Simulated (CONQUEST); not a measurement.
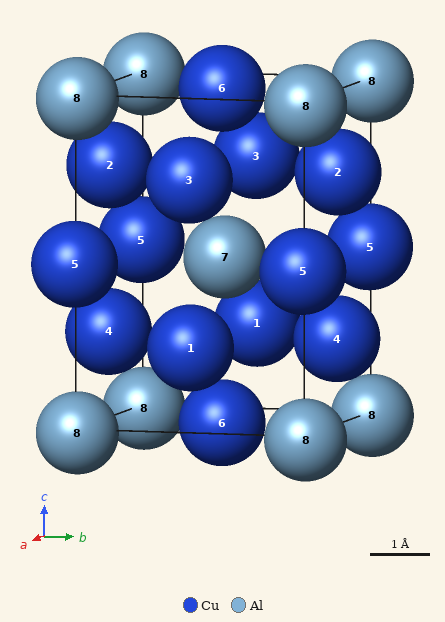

Figure 1. The structure as given in the input (spheres-only view of the cell of the calculation, seen slightly off an axis; atoms are numbered from 1 in the order of the input).

# AlCu3: single-point calculation

System: AlCu3 (P1, 8 atoms in the cell).
Method: Kohn-Sham DFT of a periodic cell, PBE, PseudoDojo NC PBE, no spin polarisation (CONQUEST 1.3).

The structure derives from a Materials Project entry. It belongs to a series of runs on one base structure; here: atoms moved at random by about 0.05 A.

Input file:
```
IO.Title AlCu3
IO.Coordinates coords.dat
IO.FractionalAtomicCoords T
IO.Iprint 2
IO.Iprint_init 1
General.NumberOfSpecies 2
General.PseudopotentialType hamann
AtomMove.TypeOfRun static
AtomMove.FullStress T
Grid.GridCutoff 150
DM.SolutionMethod diagon
Diag.MPMesh T
Diag.GammaCentred T
Diag.MPMeshX 7
Diag.MPMeshY 7
Diag.MPMeshZ 5
Diag.kT 0.00183747
minE.SCTolerance 1e-6
SC.MaxIters 100
IO.AtomChargeOutput T
%block ChemicalSpeciesLabel
1 63.550 Cu
2 26.980 Al
%endblock
```

Machine: 1 thread of AMD EPYC (Zen 5), 16 GiB of memory available, shared host.

Run as:
```bash
OMP_NUM_THREADS=1 Conquest
```

What the program printed:
```
Simulation cell dimensions:     7.7181 a0 x     7.7181 a0 x    10.9151 a0

      Atomic coordinates (a0)
         Atom         X         Y         Z  Species
            1    0.0191    3.8813    2.7759        1
            2    3.8782    0.0223    8.2335        1
            3    0.0591    3.8540    8.2550        1
            4    3.9182    7.7131    2.7974        1
            5    0.0365    7.6840    5.3904        1
            6    3.8956    3.8249   10.8480        1
            7    3.8259    3.8982    5.3387        2
            8    7.6850    0.0391   10.7963        2

         Monkhorst-Pack mesh:   7 x   7 x   5 gamma-centred
        This calculation includes non-local pseudopotentials,
         with a maximum core radius of      8.23709393

    Job title: AlCu3
    Job to be run: static calculation

    Ground state search:
      Support functions represented with PAO basis
      1:1 PAO to SF mapping
      Non-spin-polarised electrons
      Solving for the K matrix using diagonalisation
      Using Fermi-Dirac smearing

    Integration grid size:     48 x   48 x   64

    Integration grid spacing:  0.161 a0 x 0.161 a0 x 0.171 a0

    Number of species:  2
    --------------------------------------------------------
    |   #  mass (au)  Charge (e)  SF Rad (a0)  NSF  Label  |
    --------------------------------------------------------
    |   1     63.550      19.000        7.334   19  Cu     |
    |   2     26.980       3.000        8.527   13  Al     |
    --------------------------------------------------------
          SCF tolerance:                 0.00000100
          SCF iterations:               100

    The functional used will be GGA PBE96

           radial cut-off to be used is taken to be max PAO cut-off radius for this species:    7.116190

           greatest ang. mom. for making density from PAOs:  2

           radial cut-off to be used is taken to be max PAO cut-off radius for this species:    8.237094

           greatest ang. mom. for making density from PAOs:  2
    Minimum blocs/proc is     2304. Maximum blocs/proc is     2304
    set_atom_dens: In set_atomic_density, electrons :     120.000000000000
 matrix_size & matrix_size_padH =          140         140

    Screened ion int: energy:    -983.568343497577 Ha

    new_SC_potl: Starting.  Tolerance:  0.10000E-05

    PulayMixSC: Starting Pulay mixing, A_up =  0.500 A_dn =  0.500
    PulayMixSC: Spin non-polarised calculation.
          Harris-Foulkes Energy            :     -1142.595664446199635 Ha
          GroundState Energy (E-(1/2)TS)   :     -1142.595984744596535 Ha
          Free Energy (E-TS)               :     -1142.596305042993663 Ha
          DFT Total Energy                 :     -1141.361053836636529 Ha
          Total number of electrons        :       120.000000000002629
    PulayMixSC: Pulay iteration     1 residual:              0.50213E-02
          Harris-Foulkes Energy            :     -1142.457728361383033 Ha
          GroundState Energy (E-(1/2)TS)   :     -1142.457989498961751 Ha
          Free Energy (E-TS)               :     -1142.458250636540242 Ha
          DFT Total Energy                 :     -1141.932695872878185 Ha
          Total number of electrons        :       120.000055817179316
    PulayMixSC: Pulay iteration     2 residual:              0.30860E-02
          Harris-Foulkes Energy            :     -1142.269477671477262 Ha
          GroundState Energy (E-(1/2)TS)   :     -1142.269617336137344 Ha
          Free Energy (E-TS)               :     -1142.269757000797654 Ha
          DFT Total Energy                 :     -1142.260525157302027 Ha
          Total number of electrons        :       120.000085111440114
    PulayMixSC: Pulay iteration     3 residual:              0.41607E-03
          Harris-Foulkes Energy            :     -1142.267402099369974 Ha
          GroundState Energy (E-(1/2)TS)   :     -1142.267540203702538 Ha
          Free Energy (E-TS)               :     -1142.267678308035329 Ha
          DFT Total Energy                 :     -1142.262829226322083 Ha
          Total number of electrons        :       120.000116232934772
    PulayMixSC: Pulay iteration     4 residual:              0.27863E-03
          Harris-Foulkes Energy            :     -1142.266670246935746 Ha
          GroundState Energy (E-(1/2)TS)   :     -1142.266813269917520 Ha
          Free Energy (E-TS)               :     -1142.266956292899295 Ha
          DFT Total Energy                 :     -1142.265478766054002 Ha
          Total number of electrons        :       120.000125747021571
    PulayMixSC: Pulay iteration     5 residual:              0.14220E-03
          Harris-Foulkes Energy            :     -1142.266330086057451 Ha
          GroundState Energy (E-(1/2)TS)   :     -1142.266471118043910 Ha
          Free Energy (E-TS)               :     -1142.266612150030369 Ha
          DFT Total Energy                 :     -1142.266246947172021 Ha
          Total number of electrons        :       120.000132853328907
    PulayMixSC: Pulay iteration     6 residual:              0.41787E-04
          Harris-Foulkes Energy            :     -1142.266308335344320 Ha
          GroundState Energy (E-(1/2)TS)   :     -1142.266449931532179 Ha
          Free Energy (E-TS)               :     -1142.266591527720266 Ha
          DFT Total Energy                 :     -1142.266294741285492 Ha
          Total number of electrons        :       120.000134433255525
    PulayMixSC: Pulay iteration     7 residual:              0.15151E-04
          Harris-Foulkes Energy            :     -1142.266304576668517 Ha
          GroundState Energy (E-(1/2)TS)   :     -1142.266446012053166 Ha
          Free Energy (E-TS)               :     -1142.266587447437587 Ha
          DFT Total Energy                 :     -1142.266304563353515 Ha
          Total number of electrons        :       120.000134261055408
    PulayMixSC: Pulay iteration     8 residual:              0.60984E-06
    PulayMixSC: Reached SCF tolerance of  0.60984E-06 after      8 iterations
      | Number of electrons      =       120.000134
      |* band energy as 2Tr[K.H] =      -176.508995215415041 Ha
      |  screened ion-ion energy =      -983.568343497577189 Ha
      |  Ha correction           =        13.066350783723760 Ha
      |  XC correction           =         4.744672131676174 Ha
      | GS Energy as E-(1/2)TS   =     -1142.266446012053166 Ha
      | Free Energy as E-TS      =     -1142.266587447437587 Ha
      |* Harris-Foulkes energy   =     -1142.266304576668517 Ha
      |* DFT total energy        =     -1142.266304563353515 Ha
      |  estimated accuracy      =        -0.000000013315002 Ha

    force: Forces on atoms (Ha/a0)
    force:  Atom   X              Y              Z
    force:     1  -0.0018440853  -0.0016293330  -0.0092705481
    force:     2  -0.0018440853  -0.0016293330  -0.0092705481
    force:     3  -0.0035204060   0.0015670271  -0.0106027402
    force:     4  -0.0035204060   0.0015670271  -0.0106027402
    force:     5  -0.0001196545   0.0034053392   0.0070177917
    force:     6  -0.0001196545   0.0034053392   0.0070177917
    force:     7   0.0054143864  -0.0031925181   0.0133343056
    force:     8   0.0054143864  -0.0031925181   0.0133343056

    force: Maximum force :        0.01333431(Ha/a0) on atom         8 in z direction
    force: Force Residual:        0.01115165 Ha/a0
    force: Total stress:         -8.16725808    -0.02466750    -0.22071388 GPa
                            -0.02466750    -8.63697125    -0.00741845
                            -0.22071388    -0.00741845    -5.88921066
    force: Average pressure:      7.56448000 GPa

    force: Finished force
    get_E_and_F: Change in energy during last step of electronic optimisation:  0.37587E-05

    BIBLIOGRAPHY: Please consider citing the following references in the conquest.bib file

    CONQUEST:         Bowler2002pt, Miyazaki2004, Nakata2020
    Basis:            Bowler2019
    DM:               Bowler:2006xr
    Pseudopotentials: Hamann2013, Bowler2019
    XC functional:    Perdew1996
```

File coords.dat:
```
    7.7181409627     0.0000000000     0.0000000000
    0.0000000000     7.7181409627     0.0000000000
    0.0000000000     0.0000000000    10.9150996245
8
  0.0024775000   0.5028865000   0.2543215000 1 T T T
  0.5024775000   0.0028865000   0.7543215000 1 T T T
  0.0076560000   0.4993440000   0.7562890000 1 T T T
  0.5076560000   0.9993440000   0.2562890000 1 T T T
  0.0047285000   0.9955765000   0.4938515000 1 T T T
  0.5047285000   0.4955765000   0.9938515000 1 T T T
  0.4957000000   0.5050710000   0.4891160000 2 T T T
  0.9957000000   0.0050710000   0.9891160000 2 T T T
```

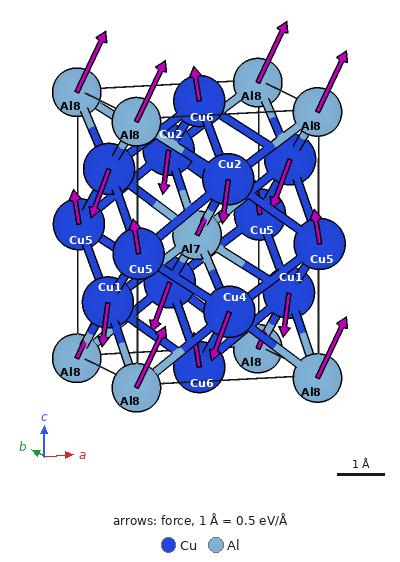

Figure 2. Forces on the atoms as pink arrows (ball-and-stick view of the cell of the calculation, seen slightly off an axis; atoms are numbered from 1 in the order of the input). The largest act on Al7, Al8 (0.76 eV/Å); Cu3, Cu4 (0.58 eV/Å); Cu1, Cu2 (0.49 eV/Å); Cu5, Cu6 (0.40 eV/Å). The geometry is not a stationary point of this energy.

Results in brief:

```tsv
quantity	value
outcome	converged
space group (tolerance 0.01 Å)	P1 (1)
electrons treated	120
free energy	−31082.6573 eV
Fermi energy	−5.082 eV
gap on the k-point mesh	none (metallic)
pressure	7.56 GPa
largest force (length of the vector)	0.758 eV/Å
wall time	3.8 min
peak memory	2.2 GiB
```

Remarks:

The cell is under a pressure of 7.6 GPa at this level, so it is not at its volume of zero pressure.
